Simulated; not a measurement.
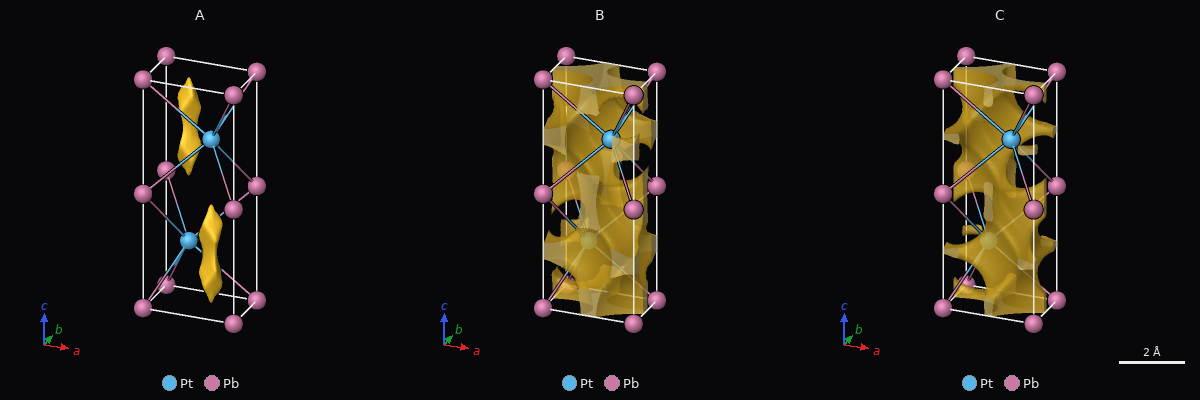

Three surfaces of the space that a probe's centre can reach in PtPb (P6_3/mmc, No. 194), computed for probe radii of 0.10, 0.25, 0.60 Å, in shuffled order. Pale faces close the region where the drawn box cuts it.

Hard-sphere model; covalent radii (Cordero): Pt 1.36 Å, Pb 1.46 Å.

Origin of the cell: coordinates from a relaxation with the program, DFT PBEsol, scalar-relativistic, plane waves, PAW.

```
Pt Pb
1.0
     3.74313    0.00000    0.00000
    -1.87157    3.24165    0.00000
     0.00000    0.00000    7.26584
Pt Pb
2 2
Direct
  0.33333 0.66667 0.25000
  0.66667 0.33333 0.75000
  0.00000 0.00000 0.00000
  0.00000 0.00000 0.50000
```

Which panel belongs to which radius, and what does each show?

B: 0.10 Å, a three-dimensional network, 36 % of the volume. C: 0.25 Å, a three-dimensional network, 21 % of the volume. A: 0.60 Å, isolated pockets that do not connect across cells, 2.3 % of the volume. The larger the probe, the smaller the space left to it.

Cost: the PBEsol cell relaxation behind this (4 atoms in its input) took 1.8 min of wall time on one thread of Arm Neoverse V1. Command: `dft run input.yaml --threads 1 --pin off --max-ram 2560MiB --backend cpu --events-out ev --progress --plain --runs-dir out`. The host was shared, so the time is rough. The program was a development build.
